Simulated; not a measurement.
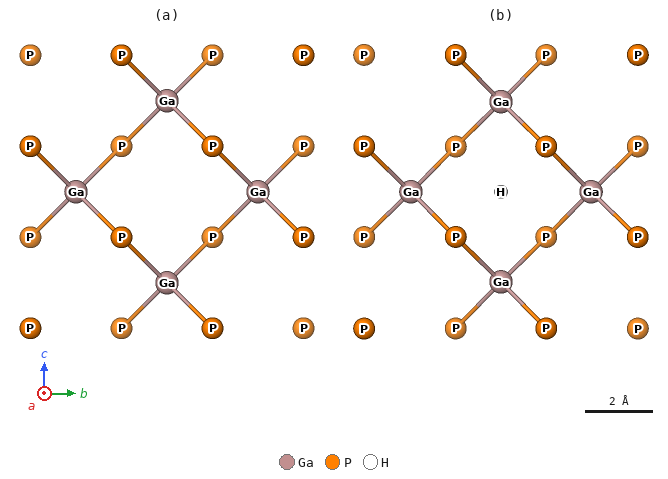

Left: perfect GaP. Right: the same region with one point defect, after relaxing the atoms in a supercell of 16 sites. The picture is a ball-and-stick view of the atoms within 6.0 Å of one point, in a slice 5.0 Å thick across the line of sight, seen along the a axis.

The calculation used an electronic-structure code, DFT PBE, scalar-relativistic, plane waves, PAW. (plane-wave cutoff 420 eV; k-point mesh 3 × 3 × 3; occupations gaussian; smearing width 0.01 eV; no spin polarisation) The cell is small and the k-mesh coarse, so the numbers are rough. A uniform background neutralises the charged cell. The axes drawn are those of the host's conventional cell.

### Which defect is it?

An extra hydrogen atom is put between the host's atoms (an interstitial).

The charge state of the cell is −1.

### How does the lattice respond?

The H atom starts with 4 P at 2.38 Å, 6 Ga at 2.75 Å around its place and ends with 4 P at 2.37 Å, 6 Ga at 2.72 Å. Of the host's atoms, a gallium atom moves furthest from its site, by 0.03 Å.

Wall times, where recorded: PBE single point (16 atoms), 2 s; PBE relaxation (17 atoms), 6.1 s. They ran on 4 threads of Intel Xeon 6975P-C (Granite Rapids). The times give a sense of scale, and aren't a controlled comparison. The machines were shared, so the times are rough. The program was a development build.
